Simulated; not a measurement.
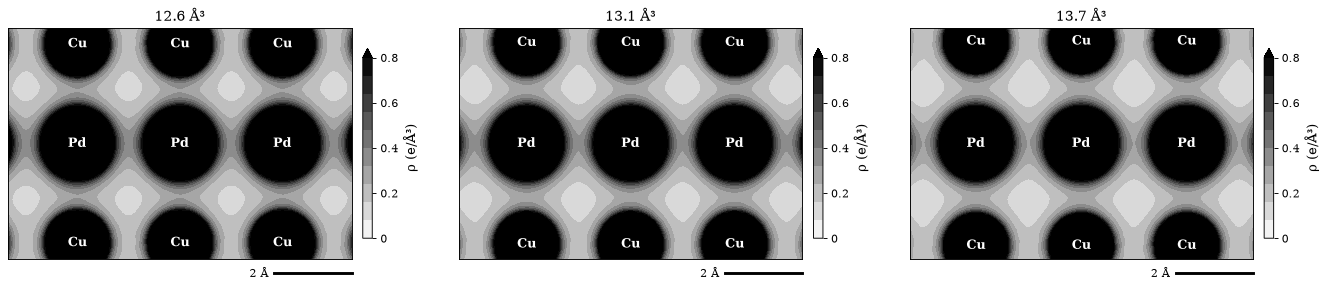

CuPd. The valence electron density of cells scaled evenly to different volumes (given per atom above each panel), on the (110) plane of each (indices in the axes of the cell below), at one length scale and on one colour scale.

A structure from a database of computed crystals, not necessarily the ambient phase.

All numbers below come from Kohn-Sham DFT of a periodic cell, PBE0, built-in PAW.

In a PAW calculation such maps are meaningful between the atoms, not at the nuclei.

The largest cell:

```
Pd Cu
1.0
     2.72710    0.00000    0.00000
    -1.36355    0.78724    4.24690
     1.36355   -2.36173    0.00000
Pd Cu
1 1
Direct
  0.50000 0.50000 0.50000
  0.00000 0.00000 0.00000
```

| volume (Å³/atom) | Cu–Pd contact in the plane (Å) | ρ at its midpoint (e/Å³) | pressure (GPa) | 
| --- | --- | --- | --- |
| 12.60 | 2.572 | 0.326 | 13.9 | 
| 13.14 | 2.608 | 0.303 | 5.4 | 
| 13.41 | 2.626 | ? | ? | 
| 13.68 | 2.643 | 0.283 | −1.3 | 

> Estimate the missing row, and compare with the calculation.

Over the known rows ln ρ falls by 1.99 per Å of Cu–Pd distance (a least-squares line), which gives 0.293 e/Å³ at 2.626 Å; the calculation gives 0.293 e/Å³. For the pressure, a straight line in volume between the neighbouring rows gives 2.1 GPa; the calculation gives 1.8.

Timing: 4 timed runs behind this (PBE0 single point; inputs of 2 atoms) took 24 to 37 s of wall time each, on 2 threads of AMD EPYC 7R13 (Zen 3). Launch command: `dft run input.yaml --threads 2 --pin off --max-ram 5632MiB --backend cpu --events-out ev --progress --plain --runs-dir out`. The hosts were shared, and the program was a development build.
